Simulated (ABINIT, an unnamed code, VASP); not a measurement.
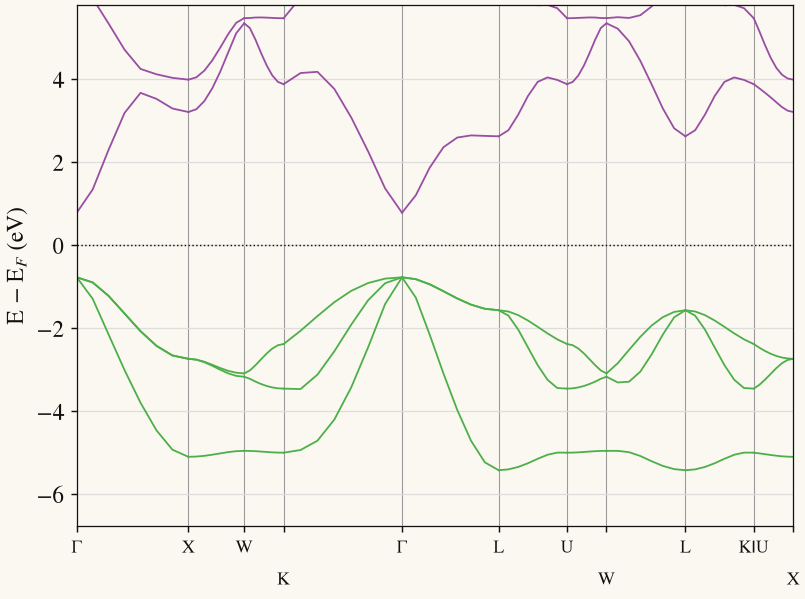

Band structure. Energies are counted from the Fermi level, put mid-gap where there is a gap.

Question: Which system does the plot belong to?
A. hexagonal-diamond (lonsdaleite-type) Ge, space group P6_3/mmc (No. 194), 4 atoms in the cell (a = 3.998 Å, c = 6.599 Å (hexagonal axes)); TB-mBJ
B. fluorite-type HfO2, space group Fm-3m, 3 atoms in the primitive cell (cubic a = 5.115 Å); PBEsol+U
C. fcc Cu, space group Fm-3m, 1 atom in the primitive cell (cubic a = 3.615 Å); rSCAN
D. zincblende CdSe, space group F-43m (No. 216), 2 atoms in the primitive cell (cubic a = 6.093 Å); HSE06

Answer: D. The bands leave a gap. The gap along this path is 1.56 eV and direct: both edges lie at Γ. Three bands meet at the valence-band top at Γ: it is triply degenerate (spin aside). The top valence band spans 2.3 eV and the lowest conduction band 4.6 eV. A face-centred cubic lattice: the path Γ–X–W–K–Γ–L–U–W–L–K|U–X runs through the special points of its Brillouin zone.

Level of theory: HSE06, VASP PAW PBE potentials, release 64 (Cd, Se), no spin polarisation, no spin-orbit coupling, 6×6×6 k mesh, 520 eV cutoff; code VASP 6.6.1.

The PAW data sets were made with another functional. Spin-orbit coupling is left out, which matters for Se. The usual form of CdSe is wurtzite, though both occur. The cell was derived from a database entry in an earlier step, so it needn't be the measured one.

Timing: rSCAN band structure in ABINIT, 2.4 min on one thread; TB-mBJ band structure in ABINIT (4 atoms), 29 min on one thread. Each time covers all that its run computed. The hosts were shared.
